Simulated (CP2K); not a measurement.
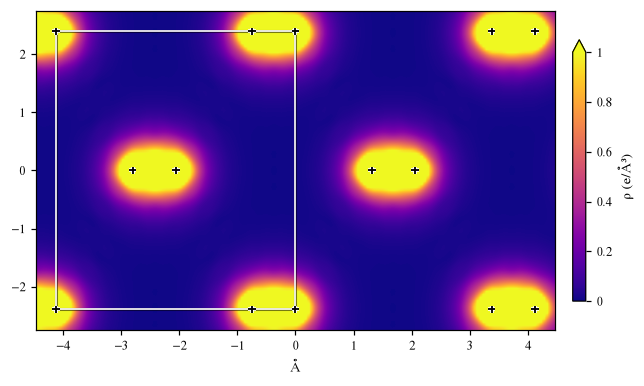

The valence electron density on a plane through atoms (crosses mark nuclei in the plane).

These are results of Kohn-Sham DFT of a periodic cell, PBE, GTH-PBE with SR-DZVP basis in CP2K 2026.2, not measurements.

Candidates:
A. WO3, a = 3.81 Å, b = 3.81 Å, c = 3.81 Å, α = 90.00°, β = 90.00°, γ = 90.00°. Space group Pm-3m; a cell that goes back to a database of computed crystals (as listed there, or changed since), not necessarily the ambient phase.
B. H, a = 3.38 Å, b = 3.38 Å, c = 4.12 Å, α = 90.00°, β = 90.00°, γ = 90.00°. Space group I4/mmm; a cell that goes back to a database of computed crystals (as listed there, or changed since), not necessarily the ambient phase; not relaxed (largest force 0.4 eV/Å).

Question: Which candidate gave the map?

Answer: Candidate B: H on the (110) plane of the conventional cell, which holds H. H–H (0.74 Å): ρ is about 1.9 e/Å³ halfway.

Of two timed runs behind this (PBE single point; inputs of 2 to 4 atoms), the shorter needed 14 s of wall time and the longer 16 s, on 1 to 4 threads or MPI ranks of Arm Neoverse V1 or Intel Xeon Platinum 8259CL (Skylake/Cascade Lake). The hosts were shared, so the times are rough.
